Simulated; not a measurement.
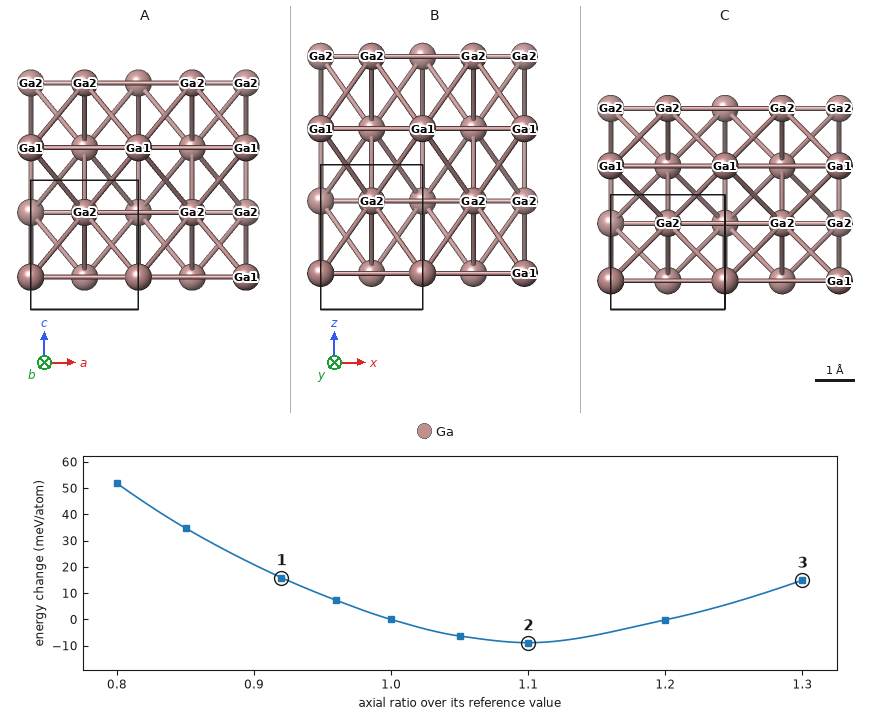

Energy scan for solid Ga (Cmcm), in which the ratio of the cell's length along z to its lengths across, counted as 1 for the reference, is changed at fixed volume (a c/a path), with the atoms kept at their fractional coordinates. x, y and z are the Cartesian axes of the input. The frames are shuffled; the numbered points of the plot belong to them. The picture is a ball-and-stick view of the conventional cell (2 times the calculation's cell), repeated 1 × 1 × 1 with one cell outlined, repeated 2 × 2 × 2 with one cell outlined, seen along the b axis. Lengths and directions refer to the drawn axes.

Computed with DFT PBEsol, scalar-relativistic, plane waves, PAW. Settings: plane-wave cutoff 420 eV; k-point mesh 20 × 20 × 16; occupations gaussian; smearing width 0.15 eV; no spin polarisation. Energies (free energies at the smearing named) are counted from the cell as listed in its source, which wasn't relaxed.

> Match the frames to the points.

Point 1 is frame C (the relative ratio 0.92, 15.9 meV/atom); 2 is frame A (the relative ratio 1.10, −8.8 meV/atom); 3 is frame B (the relative ratio 1.30, 15.0 meV/atom). The lowest computed point lies at the relative ratio 1.10 (−8.8 meV/atom). The end points stand at 51.8 meV/atom (0.80) and 15.0 meV/atom (1.30). The unrelaxed reference is under a pressure of −1.9 GPa. The distortion keeps the space group Cmcm. At the relative ratio 1.30 the cell of the drawing goes a 2.900 → 2.657 Å, b 8.130 → 7.449 Å, c 3.170 → 3.776 Å.

Run times: 9 of the runs behind this (PBEsol single point; inputs of 2 atoms) took 27 to 47 s of wall time each (median 32 s), on one thread of Arm Neoverse V2. Launch command: `dft run input.yaml --threads 1 --pin off --max-ram 2560MiB --backend cpu --events-out ev --progress --plain --runs-dir out`. The hosts were shared, and the program was a development build.
